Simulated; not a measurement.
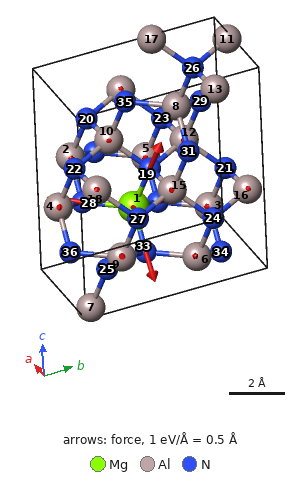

Starting geometry of a defect cell of composition MgAl₁₇N₁₈ with the computed forces as red arrows. A ball-and-stick model of the cell of the calculation (origin shifted), seen from a free direction.

These are results of an electronic-structure code, DFT PBE, scalar-relativistic, plane waves, PAW, not measurements. Settings: plane-wave cutoff 420 eV; k-point mesh 2 × 2 × 2; occupations gaussian; smearing width 0.02 eV; mesh shifted by (0.5, 0.5, 0.5); collinear spin; atoms relaxed in a fixed cell; force threshold 0.03 eV/Å; at most 40 steps.

Question: Is this structure relaxed? If not, where do the atoms go?

Answer: It isn't relaxed: the largest force vector, on N atoms, is 2.68 eV/Å. The atoms end up moving mostly along the starting forces (cosine between the two patterns 0.93). The atom that moves furthest is an N atom (0.15 Å along [1 1 1]). By element the largest moves are N 0.15 Å, Mg 0.03 Å, Al 0.02 Å. The cell doesn't change. Among the contacts that change: Mg–N 1.915 → 2.102 Å, Mg–N 1.902 → 2.023 Å, Al–N 1.902 → 1.860 Å, Al–N 1.915 → 1.884 Å. Bond angles that change, for instance: N–Al–N 108.2° → 103.6°, Mg–N–Al 108.2° → 103.7°, Al–N–Al 110.7° → 114.8°. The energy falls by 0.668 eV per cell of the calculation in 4 accepted moves (5 points after the start). The largest force component goes from 2.7 to 0.0088 eV/Å. 1 step only repeated the SCF at the same geometry.

Limits of the set-up: the k-point mesh may be coarse for a cell with partly filled bands; the periodic images lie only 7.4 Å apart, so the values are limited by the cell's size.

Run time: the PBE relaxation behind this (36 atoms in its input) needed 27 s of wall time on 8 threads of Arm Neoverse V2, with a peak memory of 1.1 GiB. Launch command: `dft run input.yaml --threads 8 --pin off --max-ram 16384MiB --backend cpu --events-out ev --progress --plain --runs-dir out`. The host was shared with other jobs. The program was a development build.
